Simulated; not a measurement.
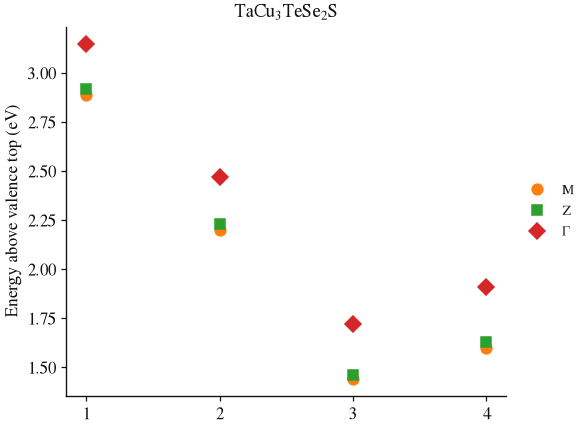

Lowest conduction level at each named k point, counted from the valence-band top at L, by several methods on one cell of TaCu₃TeSe₂S, space group Cm, 8 atoms in the primitive cell, relaxed with r2SCAN; a = 5.69 Å, b = 5.69 Å, c = 5.71 Å, α = 91.75°, β = 91.75°, γ = 90.29°. All runs are without spin-orbit coupling and carry no moments. In reduced coordinates of the cell that was run, M is (0, −0.5, 0), Z is (0, 0, −0.5) and L is (−0.5, −0.5, 0.5).

Q: Which column is which method? They are r2SCAN, PBE, HSE06 and PBE0.

A: 1 is PBE0; 2 is HSE06; 3 is PBE; 4 is r2SCAN.

```
method  program  M (eV)  Z (eV)  Γ (eV)
   PBE  unnamed    1.44    1.46    1.72
r2SCAN  unnamed    1.60    1.63    1.91
 HSE06  unnamed    2.20    2.23    2.47
  PBE0  unnamed    2.89    2.92    3.15
```

Q: Does PBE0 shift these levels rigidly from PBE?

A: The shifts are +1.45 eV at M, +1.46 eV at Z and +1.43 eV at Γ, and at points that aren't plotted +1.46 eV (N), +1.47 eV (X), +1.54 eV (L) and +1.53 eV (I): over the named points that both runs hold, a spread of 0.12 eV on a mean of 1.48 eV, so one shift describes them well.

Settings. PBE: built-in PAW set, 4×4×4 k mesh, 420 eV cutoff, Fermi-Dirac smearing of 0.02 eV. r2SCAN: built-in PAW set, 4×4×4 k mesh, 500 eV cutoff, fixed occupations. HSE06: built-in PAW set, 4×4×4 k mesh, 420 eV cutoff, fixed occupations. PBE0: built-in PAW set, 4×4×4 k mesh, 420 eV cutoff, fixed occupations.

Spin-orbit coupling is left out, which matters for Ta, Te and Se. The cell comes from a database of computed structures, and whether it is the stable form of this composition wasn't checked. r2SCAN, HSE06 and PBE0: the PAW data sets were made with another functional. LDA, GGA and most meta-GGA functionals understate gaps. In reduced coordinates of the cell that was run, N is (0, −0.5, 0.5), X is (0.5, −0.5, 0), L is (−0.5, −0.5, 0.5) and I is (−0.488, −0.512, 0.5).

Wall time of the runs with 8 atoms in the input: PBE band structure, 30 s; r2SCAN single point, 38 s; PBE0 single point, 8.6 min; HSE06 single point, 8.8 min. They ran on 4 threads of Arm Neoverse V1. Launch command: `dft run input.yaml --threads 4 --pin off --max-ram 5529MiB --backend cpu --events-out ev --progress --plain --runs-dir out`. This isn't a like-for-like benchmark. The hosts were shared, so the times are rough. The program was a development build.
